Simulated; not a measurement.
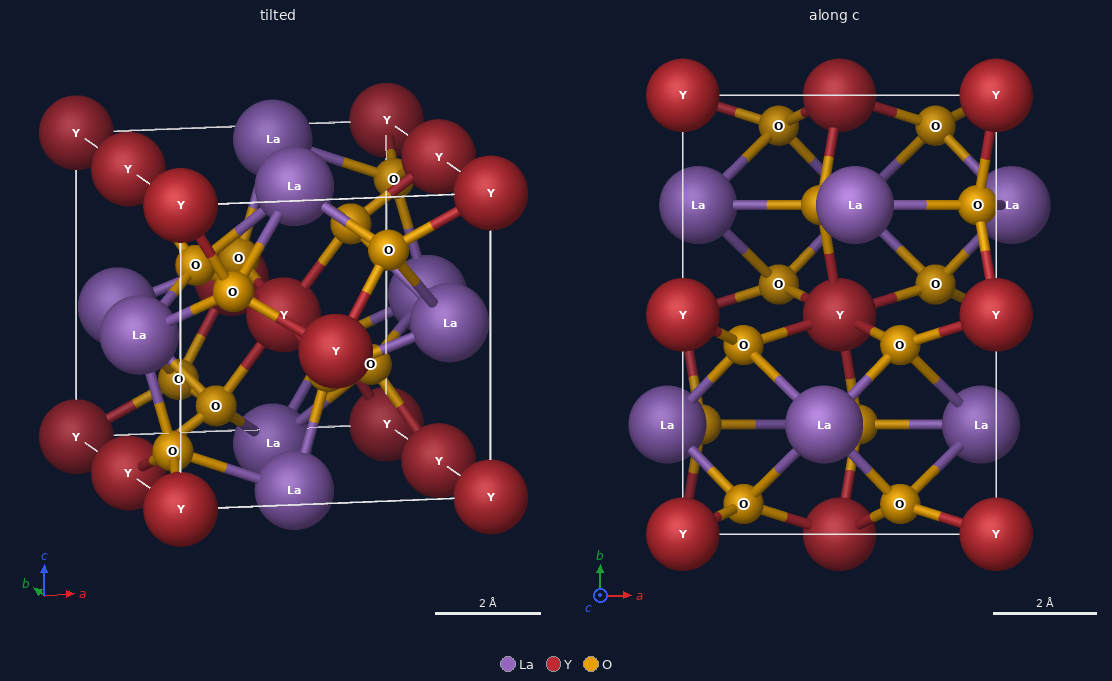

We look at a ball-and-stick model of the crystal slightly off an axis and along the c axis. Lines trace the edges of the conventional unit cell.

LaYO₃, space group Pnma (No. 62), a = 6.089 Å, b = 8.526 Å, c = 5.884 Å, α = 90.00°, β = 90.00°, γ = 90.00°. The model was built from a structure listed in the Materials Project. Earlier steps of the study, as a rule a relaxation of our own, may have changed the cell and positions, so they can lie some per cent off the listed ones. A calculation with the program used it as input.

This one geometry was computed with an electronic-structure code (DFT, plane waves, PAW) at five levels of theory: HSE06, PBE, PBE with spin-orbit coupling, PBE0 and r2SCAN. It was relaxed beforehand with r2SCAN.

> Which level gives the highest pressure at this volume, and what does that say about its equilibrium volume?

Highest: PBE (1.8 GPa) and PBE with spin-orbit coupling (1.8 GPa), which points to the largest equilibrium volume. Lowest, with the smallest volume: HSE06 (-1.1 GPa) and PBE0 (-1.0 GPa). Levels within 0.5 GPa of each other can't be told apart.

> How does the band gap change with the level of theory?

PBE with spin-orbit coupling: a gap of 4.37 eV, indirect; PBE: a gap of 4.38 eV, indirect; r2SCAN: a gap of 4.97 eV, indirect; HSE06: a gap of 6.31 eV, indirect; PBE0: a gap of 7.07 eV, indirect.

> Collect the results in a table.

| level | cutoff (eV) | k-mesh of the run's cell | gap (eV) | pressure (GPa) |
| --- | --- | --- | --- | --- |
| HSE06 | 420 | 4×2×4 | 6.31 | -1.1 |
| PBE | 420 | 4×4×4 | 4.38 | 1.8 |
| PBE with spin-orbit coupling | 420 | 4×4×4 | 4.37 | 1.8 |
| PBE0 | 420 | 4×2×4 | 7.07 | -1.0 |
| r2SCAN | 500 | 4×4×4 | 4.97 | 0.0 |

Gaps are taken on the k-mesh, the band path or extra points of each run.

Time and hardware: 5 timed runs behind this (inputs of 20 atoms) took 8.3 s to 4 min of wall time each (median 26 s), on one NVIDIA H100 GPU, with 2 threads of AMD EPYC 7R13 (Zen 3). Among them: r2SCAN single point, 8.3 s; PBE band structure, 8.8 s; HSE06 single point, 3.4 min; PBE0 single point, 4 min. Each time covers all that its run computed. The hosts were shared, and the program was a development build.
